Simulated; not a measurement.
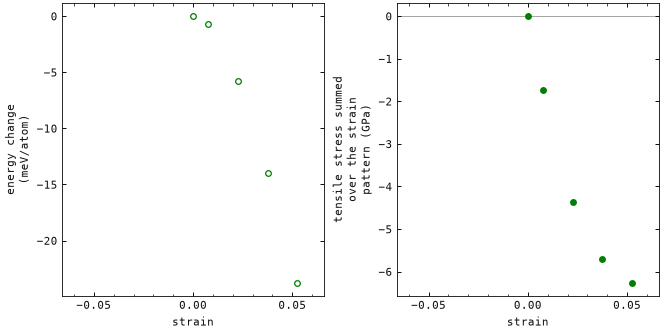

The picture above shows the energy change and tensile stress summed over the strain pattern against strain for W, space group Fm-3m (No. 225).

Starting cell:
```xyz
1
Lattice="0.0000 2.0300 2.0300 2.0300 0.0000 2.0300 2.0300 2.0300 0.0000" Properties=species:S:1:pos:R:3 pbc="T T T"
W     0.0000    0.0000    0.0000
```

Calculation: homogeneous strain of a crystal along one Voigt pattern with engineering shear, fractional coordinates fixed, by plane-wave density functional theory with PAW datasets, free energies less that of the undisturbed cell; scalar-relativistic. Level: r2SCAN, no spin polarisation.

- wave cutoff: 500 eV
- k mesh: 20×20×20
- occupations: Gaussian
- smearing width: 0.15 eV
- k shift: (0, 0, 0) (mesh steps)
- start: as given
- strain pattern: (0, 0, 0, 1, 0, 0) (xx yy zz yz xz xy with engineering shear)

The points at strain −0.045, −0.015, 0.03 and 0.06 follow from computed ones by symmetry.

The points at strain −0.0600, −0.0450, −0.0300, −0.0150, 0.0150, 0.0300, 0.0450 and 0.0600 are left out of the plot. What values does the calculation give there?

```
 strain  energy change (meV/atom)  tensile stress summed over the strain pattern (GPa)
-0.0600                    -28.90                                                  6.4
-0.0450                    -18.76                                                  6.0
-0.0300                     -9.63                                                  5.2
-0.0150                     -2.71                                                  3.2
 0.0150                     -2.71                                                 -3.2
 0.0300                     -9.63                                                 -5.2
 0.0450                    -18.76                                                 -6.0
 0.0600                    -28.90                                                 -6.4
```

Caveats: reference crystal is not relaxed.

Cost: 9 of the runs behind this (r2SCAN single point) needed 7.6 to 18 s of wall time each (median 13 s), on one thread of AMD EPYC (Zen 3) or Intel Xeon 6975P-C (Granite Rapids). Launch command: `dft run input.yaml --threads 1 --pin off --max-ram 2560MiB --backend cpu --events-out ev --progress --plain --runs-dir out`. The hosts were shared, so the times are rough. The program was a development build.
